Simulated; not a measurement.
## CaCu4As2 (space group R-3m, No. 166): the states at the Fermi level

Input

```yaml
crystal:
  lattice:
    - [2.05978073, 1.18921496, 7.55345949]
    - [-2.05978073, 1.18921496, 7.55345949]
    - [0.0, -2.37842992, 7.55345949]
  atoms:
    - { symbol: Ca, position: [0.0, 0.0, 0.0] }
    - { symbol: Cu, position: [0.14454057, 0.14454057, 0.14454057] }
    - { symbol: Cu, position: [0.5613398, 0.5613398, 0.5613398] }
    - { symbol: Cu, position: [0.85545943, 0.85545943, 0.85545943] }
    - { symbol: Cu, position: [0.4386602, 0.4386602, 0.4386602] }
    - { symbol: As, position: [0.2521704, 0.2521704, 0.2521704] }
    - { symbol: As, position: [0.7478296, 0.7478296, 0.7478296] }
basis:
  ecutwfc: 420
kpoints:
  mp_grid: { grid: [12, 12, 12] }
hamiltonian:
  xc: pbe
  pseudopotentials: { kind: paw }
scf:
  occupations: { method: gaussian, width: 0.05 }
output:
  forces: true
  eigenvalues: true
  eigenstates:
    nscf_kmesh: { grid: [18, 18, 18] }
    top_band: c6
    de_dk: true
    localisation: true
  stress: true
checkpoint:
  write: ck
  compress: false
  write_wavefunctions: false
  write_every: 100000
```

Run with:

```sh
dft run input.yaml --threads 2 --pin off --max-ram 5120MiB --backend cpu --events-out ev --progress --plain --runs-dir out
```

Computed with an electronic-structure code, DFT PBE, scalar-relativistic, plane waves, PAW; levels and slopes on a dense k mesh at the converged density. No spin polarisation. Mesh 18×18×18, interpolated with the band slopes. Cell and positions as given, without relaxation (residual pressure 3 GPa). The cell comes from a database of computed structures, not from a measurement.

### 1. The sheets

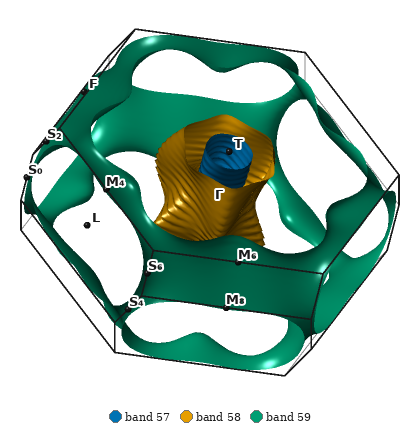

Computed Fermi surface of this crystal. Each colour is one band. The brighter face of a sheet looks towards empty states.

**Summarise the topology of this Fermi surface.**

Three bands cross the Fermi level; this is a three-dimensional metal.

Band 57: one open hole tube parallel to Γ–T.
Band 58: one open hole tube parallel to Γ–T.
Band 59: an open electron network that joins neighbouring zones in all directions (10 % of the zone).

### 2. Cuts and bands

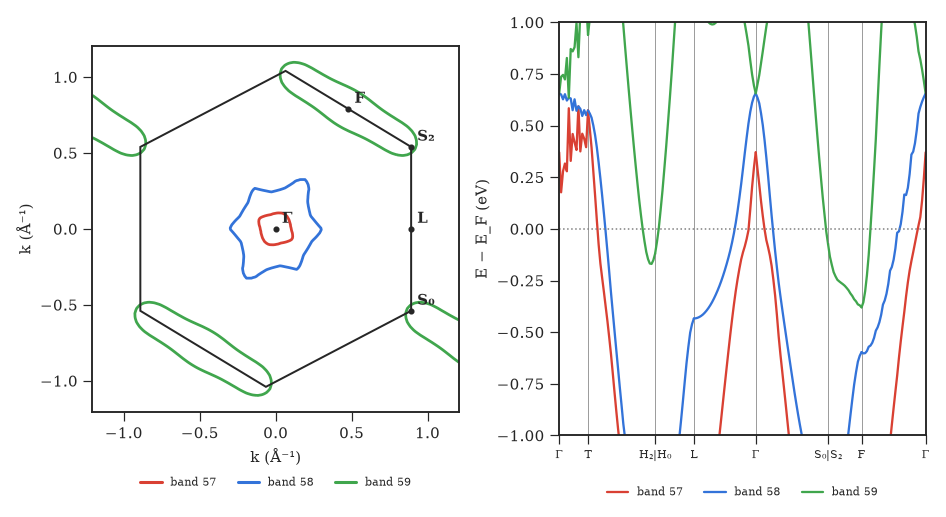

This crystal: cut through the Fermi surface in the plane through Γ, L and F, and the bands that cross the Fermi level.

**Give each band's level at the labelled points, in eV from the Fermi level.**

```json
{"band": "band 57", "Γ": "+0.37", "T": "+0.57", "L": "below", "F": "below"}
{"band": "band 58", "Γ": "+0.66", "T": "+0.57", "L": "−0.43", "F": "−0.60"}
{"band": "band 59", "Γ": "+0.66", "T": "+0.94", "L": "above", "F": "−0.38"}
```

Negative values are filled states; "above" and "below" lie outside the plotted window.

### 3. Speeds

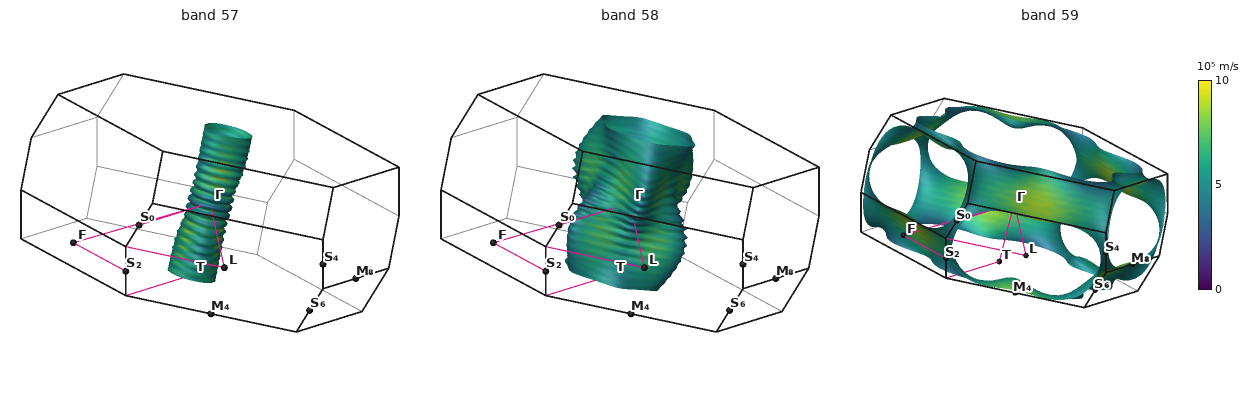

Fermi surface of this crystal, coloured by the Fermi speed.

**Give the range and mean of the Fermi speed for each band.**

Band 57: 4.2 to 7.5 × 10⁵ m/s over most of the sheet, 5.6 × 10⁵ m/s on average over states. Band 58: 4.2 to 7.4 × 10⁵ m/s over most of the sheet, 5.4 × 10⁵ m/s on average over states. Band 59: 4.0 to 8.3 × 10⁵ m/s over most of the sheet, 5.8 × 10⁵ m/s on average over states.

**Which of these bands adds most to the density of states at the Fermi level?**

Band 59, with 0.78 of 1.3 states/eV per cell.

### 4. Weight on the atoms

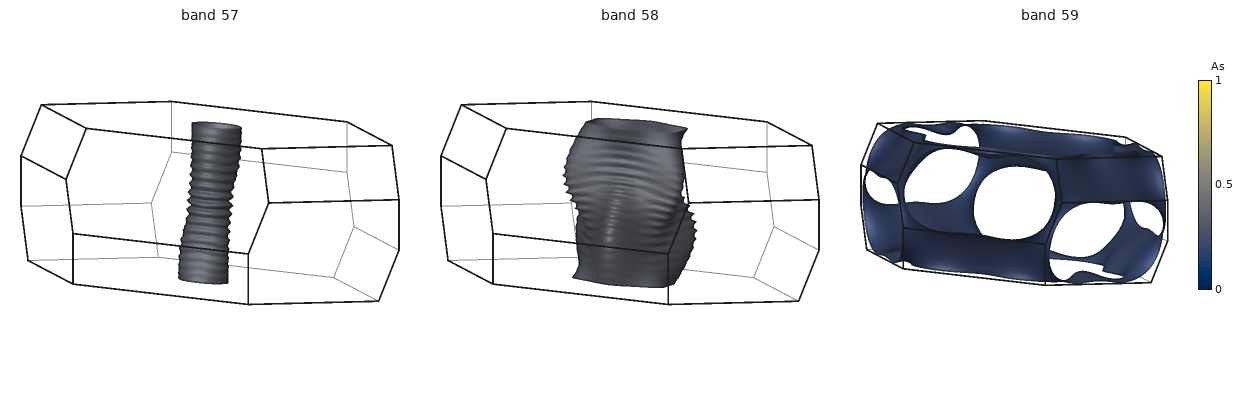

Fermi surface of this crystal, coloured by the weight of the states on As (Voronoi cells).

**How much As character do the sheets have, and what else?**

Band 57: Cu (51 %), As (39 %) and Ca (10 %). Band 58: Cu (53 %), As (40 %) and Ca (8 %). Band 59: Cu (56 %), Ca (22 %) and As (22 %).

Necks and pockets thinner than about two mesh steps aren't resolved, so separate pockets may in truth be joined.

Cost: 5.3 min on 2 threads of Arm Neoverse N1, on a shared host, peak memory 1.8 GiB.
